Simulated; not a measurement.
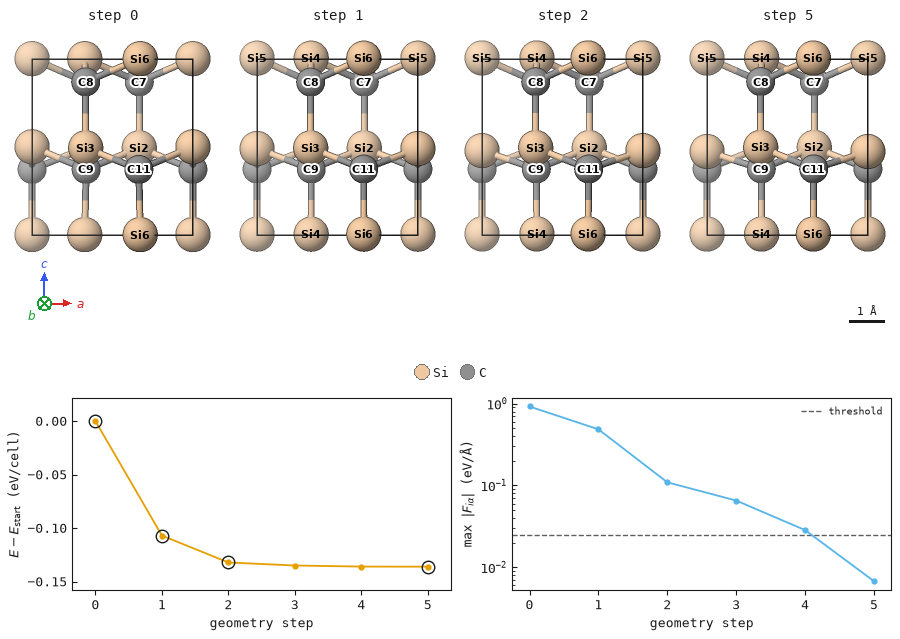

Frames of a relaxation of a defect cell of composition Si6C5 (cell charge +1), marked on the history of the run. The picture is a ball-and-stick view of the cell of the calculation, reduced to other axes, seen along the b axis. Lengths and directions refer to the drawn axes.

Case: C vacancy (site b), charge +1, atoms relaxed at the host's cell.

All numbers below come from DFT PBE, scalar-relativistic, plane waves, PAW.

Input
```yaml
crystal:
  lattice:
    - [0.0, 0.0, 5.0742922929]
    - [4.6379047741, -2.6776955698, 0.0]
    - [0.0, 5.3553911397, 0.0]
  atoms:
    - { symbol: Si, position: [0.5028107295, 0.0, 0.3333333333], spin: 0.25 }
    - { symbol: Si, position: [0.4968839631, 0.6666666667, 0.6666666667] }
    - { symbol: Si, position: [0.4968839631, 0.3333333333, 1.0] }
    - { symbol: Si, position: [1.0037158639, 0.3274989057, 0.3333333333], spin: 0.25 }
    - { symbol: Si, position: [1.0037158639, 0.0, 0.660832239], spin: 0.25 }
    - { symbol: Si, position: [1.0037158639, 0.6725010943, 1.0058344276], spin: 0.25 }
    - { symbol: C, position: [0.8719006014, 0.6666666667, 0.6666666667] }
    - { symbol: C, position: [0.8719006014, 0.3333333333, 1.0] }
    - { symbol: C, position: [0.3743514189, 0.3361290228, 0.3333333333] }
    - { symbol: C, position: [0.3743514189, 0.0, 0.6694623561] }
    - { symbol: C, position: [0.3743514189, 0.6638709772, 0.9972043105] }
  host:
    lattice:
      - [3.0919365161, 0.0, 0.0]
      - [-1.545968258, 2.6776955698, 0.0]
      - [0.0, 0.0, 5.0742922929]
    atoms:
      - { symbol: Si, position: [0.3333333333, 0.6666666667, 0.4995817072] }
      - { symbol: Si, position: [0.6666666667, 0.3333333333, 0.9995817072] }
      - { symbol: C, position: [0.3333333333, 0.6666666667, 0.8754182928] }
      - { symbol: C, position: [0.6666666667, 0.3333333333, 0.3754182928] }
total_charge: 1
basis:
  ecutwfc: 420
  xc_grid: 2
kpoints:
  mp_grid: { grid: [2, 2, 2], shift: [0.0, 0.0, 0.0] }
hamiltonian:
  xc: pbe
scf:
  occupations: { method: gaussian, width: 0.01 }
output:
  forces: true
  stress: false
  eigenvalues: true
  populations: true
  charged_corrections:
    defect_position: [0.87541829, 0.0, 0.33333333]
    epsilon: [[10.2134, 0.0, 0.0], [0.0, 10.2134, 0.0], [0.0, 0.0, 11.3836]]
  write_density: true
  write_potential: true
  elf: true
  volumetric_format: npy
magnetization:
  spin_polarized: true
relax:
  adjacent_minimum: "off"
  f_tol: 0.025
  max_steps: 45
```

Command:
```bash
dft run input.yaml --threads 4 --pin off --max-ram 8192MiB --backend cpu --events-out ev --progress --plain --runs-dir out
```

What happens along the run?

Answer. The energy falls by 0.136 eV per cell of the calculation in 5 geometry steps. Largest force component: 0.92 eV/Å at the start, 0.0068 eV/Å at the end. The atom that moves furthest is Si1 (0.14 Å along −c). By element the largest moves are Si 0.14 Å, C 0.02 Å. The lattice vectors keep their values. Near-neighbour distances that change, for instance: Si1–C10 1.914 → 1.873 Å, Si4–C7 1.921 → 1.895 Å. Bond angles that change, for instance: C9–Si1–C10 109.0° → 113.2°, Si1–C10–Si5 108.5° → 105.8°, C7–Si5–C8 107.2° → 109.4°. The run took 11 s on 4 threads of Arm Neoverse N1 (shared host), peak memory 0.41 GiB. From step 0 to 1: Si atoms move most (0.05 Å), energy −0.107 eV per cell of the calculation. From step 1 to 2: Si1 moves most (0.06 Å), energy −25.2 meV per cell of the calculation. From step 2 to 5: Si1 moves most (0.03 Å), energy −3.9 meV per cell of the calculation.

```
step  E − E(0), meV/atom  largest force component, eV/Å
   0                0.00                         0.9238
   1               -9.73                         0.4859
   2              -12.01                         0.1094
   3              -12.27                         0.0654
   4              -12.36                         0.0285
   5              -12.37                         0.0068
```

Limits of the set-up: the k-point mesh may be coarse for a cell with partly filled bands; the periodic images lie only 5.1 Å apart, so the values are limited by the cell's size; the cell is charged, on a uniform background, and energies carry no finite-size correction.
